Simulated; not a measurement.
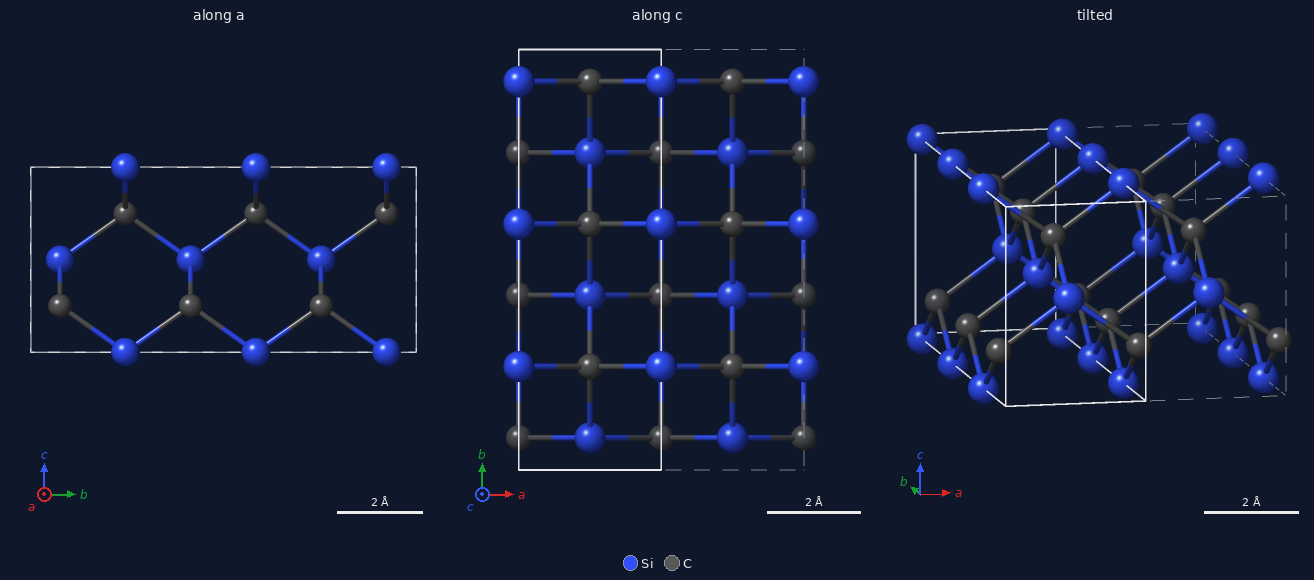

The figure gives a ball-and-stick picture of the atoms, viewed along the a axis, along the c axis and slightly off an axis. The drawing covers 2×1×1 cells, and the solid lines enclose one conventional unit cell.

Summary of the structure:

- The compound is SiC.
- Symmetry: Pmn2_1 (No. 31), primitive orthorhombic lattice.
- Atoms per cell: 12 (6 Si, 6 C).
- Each Si is bonded to four C in a distorted tetrahedral arrangement at about 1.8 to 1.9 Å. Around each C lie four Si in a distorted tetrahedral arrangement at about 1.8 to 1.9 Å.
- The bonds build a three-dimensional framework.

Provenance: a structure as deposited in the Crystallography Open Database. The cell was then strained or its atoms displaced on purpose. An electronic-structure calculation with the program was run on it.

At this level of theory the run's own cell isn't at rest (compressed, at 6 GPa and force components up to 2.1 eV/Å), so its distances can differ from those at equilibrium, the more so the softer the solid.

The r2SCAN single point behind this (12 atoms in its input) took 13 s of wall time on 2 threads of virtual AMD Turin (Zen 5), with a peak memory of 0.63 GiB. The host was shared, so the time is rough. The program was a development build.
